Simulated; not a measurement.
# Two runs on Rh

System: Rh (Cm, 8 atoms in the cell).
Method of the first run: DFT PBEsol, scalar-relativistic, plane waves, PAW, PAW set soft_1, no spin polarisation.

The structure derives from a Materials Project entry. Text and figures count atoms from 1; the logs count them from 0 in places.

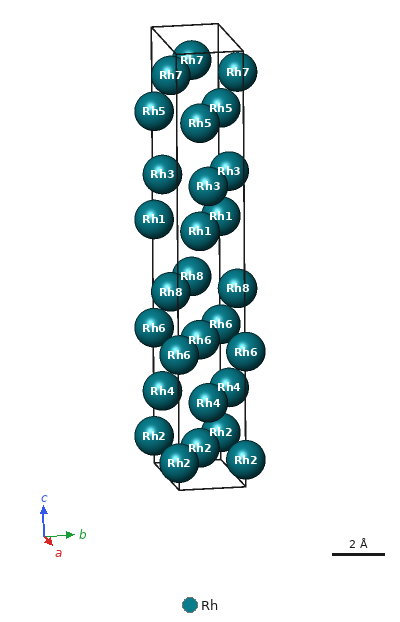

Figure 1. The structure (spheres-only view of the cell 2 times as large as that of the calculation, set on its symmetry axes, seen slightly off an axis; atoms are numbered from 1 in the order of the input).

## Input file, the first run
```yaml
crystal:
  lattice:
    - [-2.6755648902, 0.0, 0.0]
    - [-1.3377824451, -2.3171071644, 0.0]
    - [-1.7837099268, -2.0596508128, 17.4550219417]
  atoms:
    - { symbol: Rh, position: [-0.125, 0.5, 0.5625] }
    - { symbol: Rh, position: [-0.0138888889, 0.9444444444, 0.0625] }
    - { symbol: Rh, position: [0.1805555556, -0.2777777778, 0.6875] }
    - { symbol: Rh, position: [0.2916666667, 0.1666666667, 0.1875] }
    - { symbol: Rh, position: [-0.1805555556, -0.7222222222, 0.8125] }
    - { symbol: Rh, position: [-0.0694444444, -0.2777777778, 0.3125] }
    - { symbol: Rh, position: [0.4583333333, -0.1666666667, 0.9375] }
    - { symbol: Rh, position: [0.5694444444, 0.2777777778, 0.4375] }
basis:
  ecutwfc: 420
kpoints:
  mp_grid: { grid: [16, 16, 3] }
hamiltonian:
  xc: pbesol
  pseudopotentials: { kind: paw, paw: { folder: soft_1 } }
scf:
  occupations: { method: gaussian, width: 0.15 }
output:
  forces: true
  stress: true
  eigenvalues: true
```

Command:
```bash
dft run input.yaml --threads 4 --pin off --max-ram 8192MiB --backend cpu --events-out ev --progress --plain --runs-dir out
```

Hardware: 4 threads of Arm Neoverse V1, 24 GiB of memory available, shared host.

## Output, shortened to warnings, some set-up lines, iterations and results (the first run)
```
Warning: [file] the record states the generating functional pbe (its physics header spells it `PBE`), which answers neither for hamiltonian.xc's functional nor for the pbesol family's — results may be inconsistent (PPs are generated against a specific XC)
Warning: crystal.symmetry: narrowed to the stabiliser of the k-point mesh — unitary ops 2 → 1; excluded 1 operation that carries a point of the 16×16×3 mesh (shift [0, 0, 0]) off the mesh (the run samples exactly the mesh kpoints.mp_grid names, as under crystal.symmetry.detect: false, and its converged state has the mesh's symmetry, not the crystal's; ε∞, the Born charges and the force constants …
Basis set: ecut = 420 eV, 2157 PW (Γ), exchange–correlation on 36×36×240 points (8 copies of the dense FFT grid, shifted against one another)
Symmetry: 1 space group operations
k-points: 386 of 768 (time reversal used)
Initial density: superposition of atomic densities (chi_scale 0.1, normalization cell)
[...]
SCF iter   1: F=—  HF=-50714.530628 eV  |F-HF|=—  |Δ(HF+E_count)|=         —  Δρ=1.20e-1  dr2=1.50e1  ethr=3.10e-3  ⟨swp⟩=5.2  Hψ=96716  notcnv=0  defer=104
SCF iter   2: F=—  HF=-50710.790159 eV  |F-HF|=—  |Δ(HF+E_count)|=    3.74e0  Δρ=5.52e-2  dr2=3.08e0  ethr=3.10e-3  ⟨swp⟩=2.0  Hψ=54633  notcnv=0  defer=1226
SCF iter   3: F=—  HF=-50709.934235 eV  |F-HF|=—  |Δ(HF+E_count)|=   8.56e-1  Δρ=1.05e-2  dr2=5.42e-2  ethr=2.26e-3  ⟨swp⟩=2.0  Hψ=48022  notcnv=0  defer=1226
SCF iter   4: F=—  HF=-50709.932821 eV  |F-HF|=—  |Δ(HF+E_count)|=   1.41e-3  Δρ=1.25e-3  dr2=2.17e-3  ethr=3.99e-5  ⟨swp⟩=2.2  Hψ=52097  notcnv=0  defer=1022
SCF iter   5: F=—  HF=-50709.932671 eV  |F-HF|=—  |Δ(HF+E_count)|=   1.50e-4  Δρ=3.34e-4  dr2=7.99e-5  ethr=1.60e-6  ⟨swp⟩=2.5  Hψ=50392  notcnv=0  defer=1022
SCF iter   6: F=—  HF=-50709.932695 eV  |F-HF|=—  |Δ(HF+E_count)|=   2.36e-5  Δρ=7.63e-5  dr2=1.95e-5  ethr=5.87e-8  ⟨swp⟩=1.1  Hψ=32132  notcnv=0  defer=1022
SCF iter   7: F=—  HF=-50709.932694 eV  |F-HF|=—  |Δ(HF+E_count)|=   5.36e-7  Δρ=2.04e-5  dr2=1.22e-6  ethr=1.44e-8  ⟨swp⟩=1.0  Hψ=30620  notcnv=0  defer=1022
SCF iter   8: F=—  HF=-50709.932694 eV  |F-HF|=—  |Δ(HF+E_count)|=   1.47e-8  Δρ=3.98e-6  dr2=1.87e-7  ethr=7.35e-11  ⟨swp⟩=9.8  Hψ=116119  notcnv=0
SCF iter   9: F=-50709.932694 eV  HF=-50709.932694 eV  |F-HF|=1.53e-8  |Δ(HF+E_count)|=   1.76e-9  Δρ=1.44e-6  dr2=1.57e-8  ethr=7.35e-11  ⟨swp⟩=3.0  Hψ=73175  notcnv=0
SCF 1 converged in 9 iterations: F = -50709.932694 eV  dr2 = 1.57e-8
SCF converged after 9 iterations
Free energy (F): -50709.932694 eV
Harris-Foulkes:  -50709.932694 eV  (|F-HF|=1.53e-8)
Internal energy: -50709.803601 eV  (E = F + TS)
E sigma→0 (E₀):  -50709.868148 eV
Entropy (-TS):   -0.129093 eV (-16.137 meV/atom)
Fermi energy:    22.765377 eV
--- Per-component energies (eV) ---
  E_band       = -640.471263
  E_kinetic    = 4303.920297
  E_local      = -11631.478978  (includes V_loc(G=0)·N_el)
  E_nonlocal   = 2401.592979
  E_hartree    = 4314.351463
  E_xc         = -1607.698693
  E_vxc        = -2024.862423  (∫ρ·V_xc dr)
  E_paw        = -28322.180446  (= ΣΔE_a)
  E_vpaw       = -2318.349944  (= ΣTr[D̂ρ^β])
  E_aug_tail   = 0.000373  (compensation charges beyond the density's cutoff)
  E_ewald      = -20170.520200
  E_core_change = 2.209604  (= ΣΔE_core)
  E_smearing   = -0.129093  (= −TS)
  E_closure    = 0.000000  (closes the sum)
  Σ components = -50709.932694   (vs F -50709.932694, Δ=0.00e0)
--- Forces (eV/Å), atoms counted from 1 ---
  atom   1  Rh    -0.00380551     0.00188419    -0.00680452
  atom   2  Rh     0.78123036    -0.45095329     1.03887380
  atom   3  Rh    -0.01359748     0.00771087    -0.00931987
  atom   4  Rh     0.12821185    -0.07349096     0.05664284
  atom   5  Rh     0.02096094    -0.01196819     0.07147175
  atom   6  Rh    -0.01466376     0.00799447    -0.04013549
  atom   7  Rh    -0.90138171     0.52035268    -1.11040686
  atom   8  Rh     0.00304552    -0.00152988    -0.00032159
  max |Σ_I F_I| component: 2.11e-7 eV/Å
--- Stress (GPa, compression-positive) ---
        0.973433      -0.722496       3.414919
       -0.722496       0.144999      -1.976672
        3.414919      -1.976672       3.059135
  P = ⅓ Tr σ = 1.3925 GPa (13.925 kbar)
```

The input of the second run differs as follows (lines with − go, lines with + come):
```diff
-  ecutwfc: 420
+  ecutwfc: "600 eV"
+  initial_density: { chi_scale: 0.0 }
```

What does this change do to the results?

The free energy of the second run is 1.7 meV per atom lower, which comes mainly from the change of cutoff or grids; a solver setting shouldn't move a converged energy. More plane waves can only lower the energy of a fixed Hamiltonian, so the higher cutoff gives the lower value. The number of SCF iterations is the same. The plane waves at Γ go from 2157 to 3657.

## Output, shortened to warnings, some set-up lines, iterations and results (the second run)
```
Warning: [file] the record states the generating functional pbe (its physics header spells it `PBE`), which answers neither for hamiltonian.xc's functional nor for the pbesol family's — results may be inconsistent (PPs are generated against a specific XC)
Warning: crystal.symmetry: narrowed to the stabiliser of the k-point mesh — unitary ops 2 → 1; excluded 1 operation that carries a point of the 16×16×3 mesh (shift [0, 0, 0]) off the mesh (the run samples exactly the mesh kpoints.mp_grid names, as under crystal.symmetry.detect: false, and its converged state has the mesh's symmetry, not the crystal's; ε∞, the Born charges and the force constants …
Basis set: ecut = 600 eV, 3657 PW (Γ), exchange–correlation on 48×48×288 points (8 copies of the dense FFT grid, shifted against one another)
Symmetry: 1 space group operations
k-points: 386 of 768 (time reversal used)
Initial density: superposition of atomic densities (chi_scale 0, normalization cell)
[...]
SCF iter   1: F=—  HF=-50714.545022 eV  |F-HF|=—  |Δ(HF+E_count)|=         —  Δρ=1.20e-1  dr2=1.50e1  ethr=3.10e-3  ⟨swp⟩=5.3  Hψ=97887  notcnv=0  defer=121
SCF iter   2: F=—  HF=-50710.803053 eV  |F-HF|=—  |Δ(HF+E_count)|=    3.74e0  Δρ=5.52e-2  dr2=3.08e0  ethr=3.10e-3  ⟨swp⟩=2.0  Hψ=54529  notcnv=0  defer=1226
SCF iter   3: F=—  HF=-50709.947440 eV  |F-HF|=—  |Δ(HF+E_count)|=   8.56e-1  Δρ=1.05e-2  dr2=5.43e-2  ethr=2.26e-3  ⟨swp⟩=2.0  Hψ=48023  notcnv=0  defer=1226
SCF iter   4: F=—  HF=-50709.946356 eV  |F-HF|=—  |Δ(HF+E_count)|=   1.08e-3  Δρ=1.28e-3  dr2=2.20e-3  ethr=3.99e-5  ⟨swp⟩=2.3  Hψ=53777  notcnv=0  defer=1022
SCF iter   5: F=—  HF=-50709.946226 eV  |F-HF|=—  |Δ(HF+E_count)|=   1.30e-4  Δρ=3.40e-4  dr2=8.18e-5  ethr=1.62e-6  ⟨swp⟩=2.4  Hψ=48910  notcnv=0  defer=1022
SCF iter   6: F=—  HF=-50709.946171 eV  |F-HF|=—  |Δ(HF+E_count)|=   5.50e-5  Δρ=7.65e-5  dr2=2.02e-5  ethr=6.01e-8  ⟨swp⟩=1.6  Hψ=38645  notcnv=0  defer=1022
SCF iter   7: F=—  HF=-50709.946170 eV  |F-HF|=—  |Δ(HF+E_count)|=   5.26e-7  Δρ=2.12e-5  dr2=1.27e-6  ethr=1.49e-8  ⟨swp⟩=1.0  Hψ=30622  notcnv=0  defer=1022
SCF iter   8: F=—  HF=-50709.946170 eV  |F-HF|=—  |Δ(HF+E_count)|=   2.26e-8  Δρ=4.16e-6  dr2=2.11e-7  ethr=7.35e-11  ⟨swp⟩=9.8  Hψ=116345  notcnv=0
SCF iter   9: F=-50709.946170 eV  HF=-50709.946170 eV  |F-HF|=1.84e-8  |Δ(HF+E_count)|=   2.05e-9  Δρ=1.54e-6  dr2=1.89e-8  ethr=7.35e-11  ⟨swp⟩=3.0  Hψ=73437  notcnv=0
SCF 1 converged in 9 iterations: F = -50709.946170 eV  dr2 = 1.89e-8
SCF converged after 9 iterations
Free energy (F): -50709.946170 eV
Harris-Foulkes:  -50709.946170 eV  (|F-HF|=1.84e-8)
Internal energy: -50709.817077 eV  (E = F + TS)
E sigma→0 (E₀):  -50709.881624 eV
Entropy (-TS):   -0.129093 eV (-16.137 meV/atom)
Fermi energy:    22.764672 eV
--- Per-component energies (eV) ---
  E_band       = -640.624695
  E_kinetic    = 4304.388131
  E_local      = -11631.387057  (includes V_loc(G=0)·N_el)
  E_nonlocal   = 2401.085985
  E_hartree    = 4314.232391
  E_xc         = -1607.801577
  E_vxc        = -2024.996370  (∫ρ·V_xc dr)
  E_paw        = -28322.022159  (= ΣΔE_a)
  E_vpaw       = -2318.181629  (= ΣTr[D̂ρ^β])
  E_aug_tail   = -0.002196  (compensation charges beyond the density's cutoff)
  E_ewald      = -20170.520200
  E_core_change = 2.209604  (= ΣΔE_core)
  E_smearing   = -0.129093  (= −TS)
  E_closure    = 0.000000  (closes the sum)
  Σ components = -50709.946170   (vs F -50709.946170, Δ=0.00e0)
--- Forces (eV/Å), atoms counted from 1 ---
  atom   1  Rh    -0.00381895     0.00189202    -0.00682368
  atom   2  Rh     0.78062130    -0.45060130     1.03978411
  atom   3  Rh    -0.01360623     0.00771713    -0.00937413
  atom   4  Rh     0.12821221    -0.07349057     0.05649276
  atom   5  Rh     0.02100301    -0.01199188     0.07155582
  atom   6  Rh    -0.01466541     0.00799526    -0.04014687
  atom   7  Rh    -0.90080387     0.52001776    -1.11121539
  atom   8  Rh     0.00305820    -0.00153854    -0.00027244
  max |Σ_I F_I| component: 2.63e-7 eV/Å
--- Stress (GPa, compression-positive) ---
        0.915687      -0.721832       3.412630
       -0.721832       0.087970      -1.975366
        3.412630      -1.975366       3.000299
  P = ⅓ Tr σ = 1.3347 GPa (13.347 kbar)
```

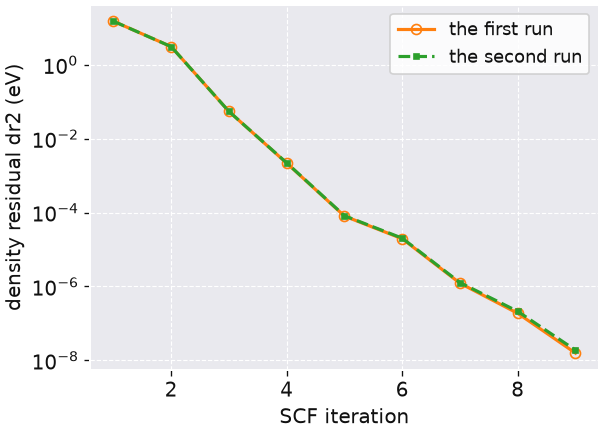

Figure 2. Convergence of the two runs: density residual dr2 against the SCF iteration. The first run takes 9 iterations in all, and the second run takes 9.

## The two runs side by side

| quantity | the first run | the second run |
| --- | --- | --- |
| outcome | converged | converged |
| free energy per atom (eV) | −6338.7416 | −6338.7433 |
| energy per atom, smearing taken to zero (eV) | −6338.7335 | −6338.7352 |
| gap on the mesh (eV) | 0.00 | 0.00 |
| pressure (GPa) | 1.39 | 1.33 |
| largest force (eV/Å) | 1.522 | 1.522 |
| SCF iterations | 9 | 9 |
| irreducible k-points | 386 | 386 |
| plane waves at Γ | 2157 | 3657 |
| wall time (shared host) | 1.7 min | 2.3 min |

For both runs: Warnings: the PAW datasets were made with another functional; the k-point mesh lowers the symmetry that the run can use.
